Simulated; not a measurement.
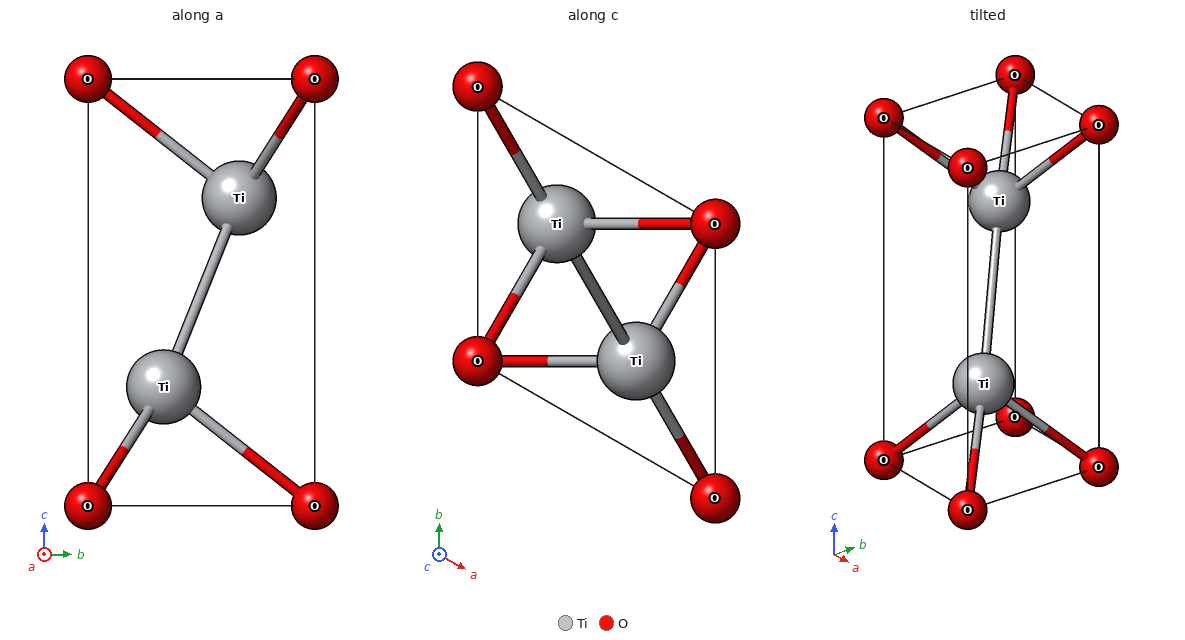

Ball-and-stick representation of a periodic structure, projected along the a axis, along the c axis and slightly off an axis. The outline marks the conventional unit cell.

Connected in the drawing: O–Ti up to 2.68 Å, Ti–Ti up to 2.94 Å (cut-off distances).

**Formula?**

Ti2O. The cell holds 2 Ti, 1 O, counting shared atoms by their share.

**To which lattice type does it belong?**

Primitive hexagonal lattice; the crystal system is trigonal.

**Determine the space group.**

P-3m1 (No. 164), with Ti on 2d and O on 1a.

The structure was taken from a structure as deposited in the Crystallography Open Database. The cell was then strained or its atoms displaced on purpose. It was run through an electronic-structure code as a DFT input.

At this level of theory the run's own cell isn't at rest (compressed, at 9 GPa and force components up to 1.3 eV/Å), so its distances can differ from those at equilibrium, the more so the softer the solid.

Timing: the run behind this (3 atoms in its input) took 8.4 s of wall time on one thread of Intel Xeon Platinum 8259CL (Skylake/Cascade Lake), with a peak memory of 0.43 GiB. The host was shared with other jobs. The program was a development build.
